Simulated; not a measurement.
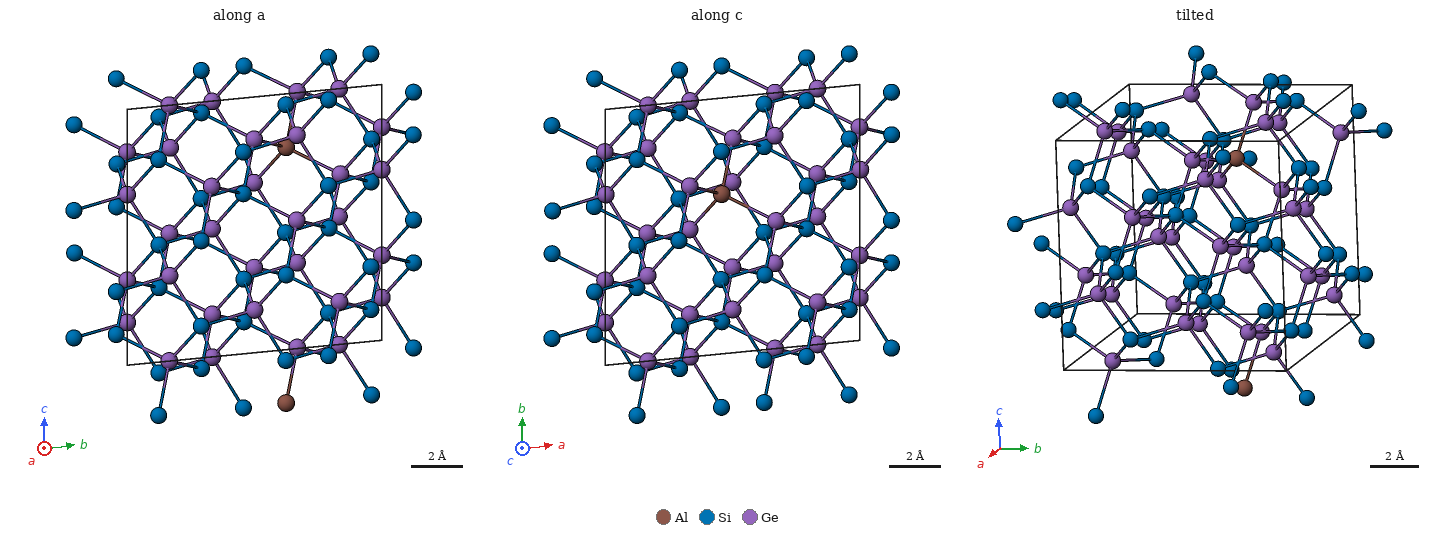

This ball-and-stick model is shown along the a axis, along the c axis and slightly off an axis. The wireframe shows the simulation cell. Some atoms of the next cells are drawn as well. Cell: a = 10.226 Å, b = 10.226 Å, c = 10.226 Å, α = 83.80°, β = 83.80°, γ = 83.80°.

Describe the crystal.

The formula is AlSi₂₃Ge₂₄. It belongs to space group R3 (No. 146) and has a rhombohedral (trigonal R) lattice. In the cell are 1 Al, 23 Si, 24 Ge, which makes 1 formula unit. The Al atoms are each bonded to four Ge in a tetrahedral arrangement at about 2.5 Å. Si is coordinated by four Ge in a tetrahedral arrangement at about 2.4 Å. Counting atoms within bonding range gives coordination numbers of Ge 4. The bonds build a three-dimensional framework.

The model was built from a structure listed in the Materials Project, repeated into a supercell with a point defect put in. The atoms were relaxed in a fixed cell with the program, DFT PBE, scalar-relativistic, plane waves, PAW.

Time and hardware: a run of the PBE relaxation behind this (48 atoms in its input) took 9.3 min of wall time on 4 threads of Arm Neoverse N1, with a peak memory of 4.6 GiB. The host was shared, and the program was a development build.
